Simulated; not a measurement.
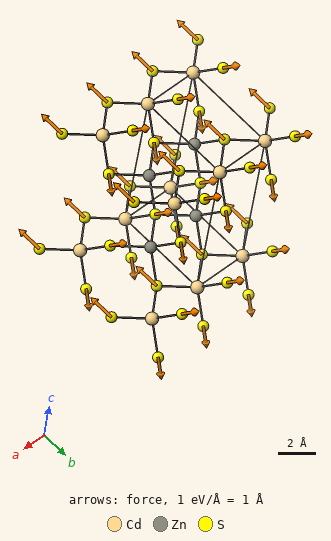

Starting geometry of crystalline Zn2CdS3 (set up in Imm2) with the computed forces as orange arrows. A ball-and-stick model of the cell of the calculation, repeated 2 × 1 × 1 with one cell outlined, seen from a free direction.

Case: 1 of 3 Zn sites taken by Cd, cell and atoms relaxed.

All numbers below come from an electronic-structure code, DFT PBE, scalar-relativistic, plane waves, PAW.

The input:
```yaml
crystal:
  lattice:
    - [0.0, 2.8016958103, -2.8016958103]
    - [5.6033916207, 0.0, 0.0]
    - [-2.8016958103, -5.6033916207, -2.8016958103]
  atoms:
    - { symbol: Cd, position: [1.0, 0.0, 1.0] }
    - { symbol: Zn, position: [0.3333333333, 0.3333333333, 0.6666666667] }
    - { symbol: Zn, position: [0.6666666667, 0.6666666667, 0.3333333333] }
    - { symbol: S, position: [0.1666666667, 0.4166666667, 0.3333333333] }
    - { symbol: S, position: [0.5, 0.75, 0.0] }
    - { symbol: S, position: [0.8333333333, 0.0833333333, 0.6666666667] }
basis:
  ecutwfc: 420
kpoints:
  mp_grid: { grid: [8, 8, 8] }
hamiltonian:
  xc: pbe
scf:
  occupations: { method: gaussian, width: 0.02 }
output:
  forces: true
  stress: true
  eigenvalues: true
relax:
  adjacent_minimum: "off"
  f_tol: 0.015
  max_steps: 60
  cell: { stress_tol: 0.15 }
```

Launched with:
```bash
dft run input.yaml --threads 1 --pin off --max-ram 2560MiB --backend cpu --events-out ev --progress --plain --runs-dir out
```

### Is this structure relaxed? If not, where do the atoms go?

It isn't relaxed: the largest force vector, on S5, is 1.66 eV/Å. The atoms end up moving mostly along the starting forces (cosine between the two patterns 0.98). The energy falls by 55.7 meV per atom in 3 accepted moves (4 points after the start). Largest force component: 1.7 eV/Å at the start, 0.0055 eV/Å at the end. The pressure goes from 1.02 to 0.02 GPa. The SCF was repeated once at an unchanged geometry on a basis and grid sized afresh for the cell, which shifted the energy by less than 0.05 meV per atom at most. S5 moves most relative to the cell: 0.18 Å along −b. Largest moves by element: S 0.18 Å, Zn 0.04 Å, Cd 0.02 Å. The volume changes by −0.3 %, with a 3.962 → 3.941 Å (−0.5 %), b 5.603 → 5.623 Å (+0.4 %), c 6.863 → 6.860 Å (0.0 %). Near-neighbour distances that change, for instance: Cd1–S4 2.426 → 2.559 Å, Cd1–S5 2.426 → 2.542 Å, Zn2–S4 2.426 → 2.360 Å, Zn2–S6 2.426 → 2.374 Å. Bond angles that change, for instance: Zn2–S5–Zn3 109.5° → 117.5°, S5–Cd1–S5 109.5° → 101.7°, Cd1–S5–Cd1 109.5° → 101.7°. The space group stays Imm2 (No. 44).

Time and hardware: the PBE cell relaxation behind this (6 atoms in its input) took 1.7 min of wall time on one thread of Intel Xeon 6975P-C (Granite Rapids), with a peak memory of 0.67 GiB. The host was shared with other jobs. The program was a development build.
